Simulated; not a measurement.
# MgO2: band-structure calculation (part 2 of 2)

The same run, continued: MgO2 (3 atoms in the cell); DFT, PBE0, plane waves, PAW, no spin polarisation; cutoff 420 eV, 6×6×6 k-mesh, fixed occupations. The structure derives from a Materials Project entry. The geometry comes from this level: r2SCAN.

Geometry of the input (Å; fractional positions):
```
1.5785  0.9113  3.4619
-1.5785  0.9113  3.4619
0.0000  -1.8227  3.4619
Mg 0.0000  0.0000  0.0000
O  0.4291  0.4291  0.4291
O  0.5709  0.5709  0.5709
```

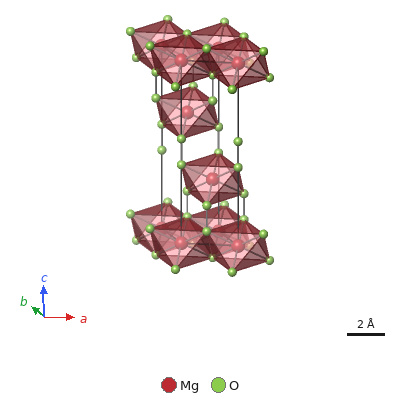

Figure 1. The structure (polyhedral view of the cell 3 times as large as that of the calculation, set on its symmetry axes, seen slightly off an axis; polyhedra are completed across the faces of the cell).

Output, continued
```
SCF iter   1: F=—  HF=-3058.707828 eV  |F-HF|=—  |Δ(HF+E_count)|=         —  Δρ=8.29e-5  dr2=9.42e-7  ethr=1.52e-6  ⟨swp⟩=2.5  Hψ=1106  notcnv=0
preconditioner: auto → none  [insulator: Δε(μ)=5.524 eV  Ē_g=20.208 eV  n_scr=8 (ndim 8)  ℏωp=25.4 eV  f_vac=0.051]
SCF iter   2: F=—  HF=-3058.707829 eV  |F-HF|=—  |Δ(HF+E_count)|=   6.86e-7  Δρ=3.56e-5  dr2=1.99e-7  ethr=3.77e-9  ⟨swp⟩=4.0  Hψ=1674  notcnv=0
SCF iter   3: F=—  HF=-3058.707829 eV  |F-HF|=—  |Δ(HF+E_count)|=   1.70e-8  Δρ=1.28e-5  dr2=1.50e-8  ethr=6.85e-10  ⟨swp⟩=3.0  Hψ=1274  notcnv=0
SCF iter   4: F=-3058.707829 eV  HF=-3058.707829 eV  |F-HF|=9.22e-10  |Δ(HF+E_count)|=   4.73e-8  Δρ=2.56e-6  dr2=1.19e-9  ethr=5.84e-11  ⟨swp⟩=3.4  Hψ=1465  notcnv=0  defer=5
SCF 3 converged in 4 iterations: F = -3058.707829 eV  dr2 = 1.19e-9
  Residual-converged pass: ⟨swp⟩=3.0  Hψ=1298  notcnv=0  max |occ|·‖R‖ = 5.3e-7 eV (tolerance 5.4e-7 eV)  dr2=1.20e-9  dr2_onsite=2.14e-10  max |Δocc| = 0.0e0
hybrid outer 2: dexx = +6.843e-7 eV, tail = 3.24e-8 eV, Δε = 4.64e-3 eV (about 1.64e-4 eV left of the loop's levels), ΔF = 1.08e-2 eV/Å (tail 1.74e-3)
Frozen-core exchange: fock
SCF iter   1: F=—  HF=-3058.707829 eV  |F-HF|=—  |Δ(HF+E_count)|=         —  Δρ=4.19e-6  dr2=2.40e-9  ethr=7.36e-10  ⟨swp⟩=3.2  Hψ=1145  notcnv=0
preconditioner: auto → none  [insulator: Δε(μ)=5.524 eV  Ē_g=20.207 eV  n_scr=8 (ndim 8)  ℏωp=25.4 eV  f_vac=0.051]
SCF iter   2: F=-3058.707829 eV  HF=-3058.707829 eV  |F-HF|=4.55e-13  |Δ(HF+E_count)|=  9.96e-10  Δρ=9.15e-7  dr2=1.01e-10  ethr=1.07e-11  ⟨swp⟩=3.0  Hψ=1515  notcnv=0
SCF 4 converged in 2 iterations: F = -3058.707829 eV  dr2 = 1.01e-10
  Residual-converged pass: ⟨swp⟩=3.0  Hψ=1007  notcnv=0  max |occ|·‖R‖ = 8.3e-7 eV (tolerance 8.4e-7 eV)  dr2=1.01e-10  dr2_onsite=4.54e-12  max |Δocc| = 0.0e0
hybrid outer 3: dexx = +4.615e-10 eV, tail = 2.27e-10 eV, Δε = 8.72e-5 eV (about 1.19e-5 eV left of the loop's levels), ΔF = 3.64e-5 eV/Å (tail 1.35e-4)
NSCF: frozen V_eff on 8 k-points
hybrid SCF converged: 3 outer / 13 inner (+2 warm-up), last move |dexx| = 4.62e-10 eV, tail = 2.27e-10 eV
Stability not checked: this state was not tested for a lower state beside it, because the functional holds exact exchange (a hybrid, or Hartree-Fock), whose exchange loop this test does not read (fock_operator; see scf.lower_state_search)
Free energy (F): -3058.707829 eV
Frozen-core exchange: fock
Harris-Foulkes:  -3058.707829 eV  (|F-HF|=4.55e-13)
Internal energy: -3058.707829 eV  (E = F + TS)
E sigma→0 (E₀):  -3058.707829 eV
Fermi energy:    5.150448 eV
--- Per-component energies (eV) ---
  E_band       = -413.075596
  E_kinetic    = 429.772885
  E_local      = -2113.848548  (includes V_loc(G=0)·N_el)
  E_nonlocal   = 189.203513
  E_hartree    = 737.916629
  E_xc         = -136.970532
  E_vxc        = -175.060595  (∫ρ·V_xc dr)
  E_exx        = -99.462979  (= α·E_x^exact, valence–valence)
  E_paw        = -548.608073  (= ΣΔE_a)
  E_vpaw       = -20.054974  (= ΣTr[D̂ρ^β])
  E_aug_tail   = 0.004881  (compensation charges beyond the density's cutoff)
  E_ewald      = -1516.630488
  E_core_change = -0.085117  (= ΣΔE_core)
  E_smearing   = -0.000000  (= −TS)
  E_closure    = -0.000000  (closes the sum)
  Σ components = -3058.707829   (vs F -3058.707829, Δ=4.55e-13)
--- Forces (eV/Å), atoms counted from 1 ---
  atom   1  Mg     0.00000000     0.00000000    -0.00000000
  atom   2  O      0.00000000     0.00000000     0.78249905
  atom   3  O      0.00000000    -0.00000000    -0.78249905
  max |Σ_I F_I| component: 1.11e-16 eV/Å
--- Stress (GPa, compression-positive) ---
        0.755154       0.000000       0.000000
        0.000000       0.755154      -0.000000
        0.000000      -0.000000      -5.822406
  P = ⅓ Tr σ = -1.4374 GPa (-14.374 kbar)
--- Band table (eV; the first three rows and the last of 32) ---
  k-point 0: bands = ["-72.5248", "-37.4409", "-37.4167", "-37.4167", "-18.0578", "-10.6262", "-2.6403", "1.4779", "1.4779", "4.2382", "4.2382", "12.6703", "13.6963", "20.6847", "22.5024"]
  k-point 1: bands = ["-72.5241", "-37.4395", "-37.4273", "-37.4190", "-17.9156", "-10.7110", "-2.4427", "0.7404", "1.3745", "4.0643", "4.1137", "13.3305", "14.0331", "20.6825", "21.2285"]
  k-point 2: bands = ["-72.5227", "-37.4488", "-37.4362", "-37.4235", "-17.6151", "-10.8834", "-2.0263", "-0.5860", "1.1779", "3.8724", "3.8975", "13.1459", "15.8587", "19.3611", "20.9247"]
  k-point 31: bands = ["-72.5247", "-37.4457", "-37.4168", "-37.4168", "-17.4769", "-12.4617", "0.4470", "0.8957", "0.8957", "5.1504", "5.1504", "10.6740", "12.9547", "18.1845", "22.6649"]
```

File bands.tsv
```
# k_distance	band_0	band_1	band_2	band_3	band_4	band_5	band_6	band_7	band_8	band_9	band_10	band_11	band_12	band_13	band_14
# fermi_ev = 5.150448
# lock_threshold_ev = 1e-6
# [0, 0, 0] at k_distance = 0.000000
# [0.5, 0.5, 0.5] at k_distance = 0.907477
# [0.787133904, 0.212866096, 0.5] at k_distance = 2.050422
# [0.5, -0.212866096, 0.212866096] at k_distance = 2.734134
# [0.5, 0, 0] at k_distance = 3.581454
# [0.356433048, -0.356433048, 0] at k_distance = 4.356752
# [0.643566952, 0, 0.356433048] at k_distance = 4.982348
# [0.5, 0, 0.5] at k_distance = 5.553820
# levels_relative_to = fermi_ev
# free_energy_ev = -3058.707829
# largest_residual_norms_ev = 4.430e-5 1.035e-4 1.914e-4 2.202e-4 3.003e-4 2.160e-4 4.543e-4 5.402e-4 1.286e-3 9.954e-4 1.125e-3 8.510e-4 8.662e-4 2.144e-3 1.503e-3
0.000000	-77.675278	-42.591325	-42.567178	-42.567178	-23.208292	-15.776644	-7.790726	-3.672532	-3.672532	-0.912220	-0.912220	7.519836	8.545855	15.534297	17.351916
0.907477	-77.675142	-42.596166	-42.567260	-42.567260	-22.627376	-17.612181	-4.703458	-4.254702	-4.254702	0.000000	0.000000	5.523533	7.804251	13.034026	17.514472
2.050422	-77.672128	-42.599784	-42.589910	-42.585693	-22.478795	-16.443456	-6.493814	-5.581527	-4.936173	-2.237383	-0.780430	7.296019	13.095339	13.249055	16.215588
2.734134	-77.672128	-42.599784	-42.589910	-42.585693	-22.478795	-16.443456	-6.493814	-5.581527	-4.936173	-2.237383	-0.780430	7.296019	13.095339	13.249055	16.215588
3.581454	-77.672398	-42.609802	-42.585249	-42.576248	-22.605889	-16.123047	-6.685747	-6.638190	-4.066520	-1.395175	-1.243929	7.723456	11.619935	13.721315	15.758417
4.356752	-77.672051	-42.598297	-42.592926	-42.585270	-22.491887	-16.349049	-6.457226	-5.470968	-5.429691	-1.962843	-0.978877	7.403664	12.753733	14.011456	15.938511
4.982348	-77.672051	-42.598297	-42.592926	-42.585270	-22.491887	-16.349049	-6.457226	-5.470968	-5.429691	-1.962843	-0.978877	7.403664	12.753733	14.011456	15.938511
5.553820	-77.672375	-42.608141	-42.586543	-42.576725	-22.496739	-16.558692	-6.003960	-5.921084	-4.786159	-2.287938	-0.181469	6.955690	10.714795	14.408779	15.880947
```

File rho_z.tsv
```
# z_ang	rho[e/angstrom^3]
# format = dft-planar-average/11
# lattice	1.578479130	0.911335351	3.461898111
# lattice	-1.578479130	0.911335351	3.461898111
# lattice	0.000000000	-1.822670701	3.461898111
# sites	3
# site	12	0.000000000	0.000000000	0.000000000
# site	8	0.000000000	0.000000000	4.456667363
# site	8	0.000000000	0.000000000	5.929026970
0.000000	1.206178e0
0.144904	1.129487e0
0.289807	9.312298e-1
0.434711	6.891264e-1
0.579615	4.859048e-1
0.724518	3.730503e-1
0.869422	3.599396e-1
1.014326	4.257233e-1
1.159229	5.374979e-1
1.304133	6.649498e-1
1.449037	7.894208e-1
1.593940	9.028547e-1
1.738844	9.961328e-1
1.883748	1.051307e0
2.028651	1.051307e0
2.173555	9.961328e-1
2.318459	9.028547e-1
2.463362	7.894208e-1
2.608266	6.649498e-1
2.753170	5.374979e-1
2.898073	4.257233e-1
3.042977	3.599396e-1
3.187881	3.730503e-1
3.332784	4.859048e-1
3.477688	6.891264e-1
3.622592	9.312298e-1
3.767495	1.129487e0
```

File v_z.tsv
```
# z_ang	v_es[eV]	v_tot[eV]
# format = dft-planar-average/11
# xc	pbe0
# density_cutoff_ev	1680
# datasets	Mg=:simpson_from_first_knot:soft:fock:shift=0	O=:simpson_from_first_knot:soft:fock:shift=0
# lattice	1.578479130	0.911335351	3.461898111
# lattice	-1.578479130	0.911335351	3.461898111
# lattice	0.000000000	-1.822670701	3.461898111
# sites	3
# site	12	0.000000000	0.000000000	0.000000000
# site	8	0.000000000	0.000000000	4.456667363
# site	8	0.000000000	0.000000000	5.929026970
0.000000	3.057080e-1	-6.098306e0
0.144904	5.709952e-1	-5.859053e0
0.289807	1.315622e0	-5.203996e0
0.434711	2.426181e0	-4.260529e0
0.579615	3.674066e0	-3.244288e0
0.724518	4.578449e0	-2.606116e0
0.869422	4.914512e0	-2.561727e0
1.014326	4.856203e0	-2.956665e0
1.159229	4.465284e0	-3.742381e0
1.304133	3.570670e0	-5.068137e0
1.449037	2.371693e0	-6.682887e0
1.593940	1.288864e0	-8.106978e0
1.738844	5.198718e-1	-9.102225e0
1.883748	1.142685e-1	-9.613916e0
2.028651	1.142685e-1	-9.613916e0
2.173555	5.198718e-1	-9.102225e0
2.318459	1.288864e0	-8.106978e0
2.463362	2.371693e0	-6.682887e0
2.608266	3.570670e0	-5.068137e0
2.753170	4.465284e0	-3.742381e0
2.898073	4.856203e0	-2.956665e0
3.042977	4.914512e0	-2.561727e0
3.187881	4.578449e0	-2.606116e0
3.332784	3.674066e0	-3.244288e0
3.477688	2.426181e0	-4.260529e0
3.622592	1.315622e0	-5.203996e0
3.767495	5.709952e-1	-5.859053e0
```

Summary

```csv
quantity,value
outcome,converged
space group (tolerance 0.01 Å),R-3m (166)
electrons treated,22
free energy,−3058.7078 eV
Fermi energy,5.150 eV
gap on the k-point mesh,5.52 eV
pressure,−1.44 GPa
largest force (length of the vector),0.782 eV/Å
hardware,"2 threads of Arm Neoverse V1, 24 GiB of memory available, shared host"
wall time,37 s (CPU time 72 s)
peak memory,0.89 GiB
```

Notes

The program warns: the exchange loop's threshold is looser than advised for the stress; the SCF threshold is looser than advised for the printed stress.
